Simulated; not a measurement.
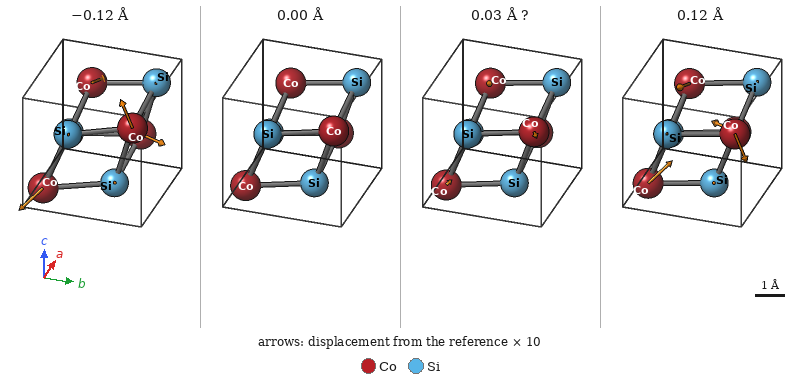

Energy scan for a crystal of CoSi (P2_13), in which a normal mode at the zone centre is frozen in with the cell fixed, the amplitude being the largest displacement of an atom. Style: ball-and-stick. Shown: the cell of the calculation, from a free direction. Orange arrows: displacements from the reference.

Level of theory: DFT PBE, scalar-relativistic, plane waves, PAW. (plane-wave cutoff 420 eV; k-point mesh 10 × 10 × 10; occupations gaussian; smearing width 0.15 eV; no spin polarisation). Energies (free energies at the smearing named) are counted from the relaxed crystal.

```tsv
largest displacement (Å)	energy change (meV/cell)
−0.120	205.7
−0.090	115.7
−0.060	51.6
−0.030	13.0
0.000	0.0
0.030	?
0.060	56.7
0.090	131.2
0.105	181.2
0.120	240.3
```

Q: One row is withheld. What is its energy?

A: A straight line between the two neighbours gives 28.4 meV/cell. A cubic through the four nearest rows (−0.030, 0.000, 0.060, 0.090) gives, with Lagrange weights, (−0.1667)(13.0) + (0.6667)(0.0) + (0.6667)(56.7) + (−0.1667)(131.2) = 13.8 meV/cell. The calculation gives 13.9 meV/cell, so the cubic is 0.1 meV/cell too low and the straight line 14.5 meV/cell too high, as the curve bends upwards here.

The whole profile:

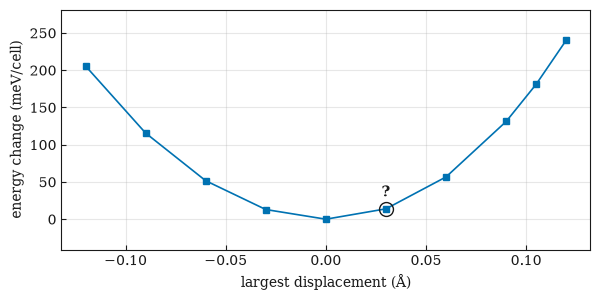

Limits of the set-up: an element that often carries a moment was run without spin polarisation.

Wall times, where recorded: PBE single point (10 runs, 8 atoms), 11 to 19 s each; PBE phonon run, 6.3 min. They ran on 2 threads of Intel Xeon Platinum 8259CL (Skylake/Cascade Lake) or Intel Xeon at 2.7 GHz. Launch command: `dft run input.yaml --threads 2 --pin off --max-ram 5120MiB --backend cpu --events-out ev --progress --plain --runs-dir out`. Each time covers all that its run computed. The hosts were shared, so the times are rough. The program was a development build.
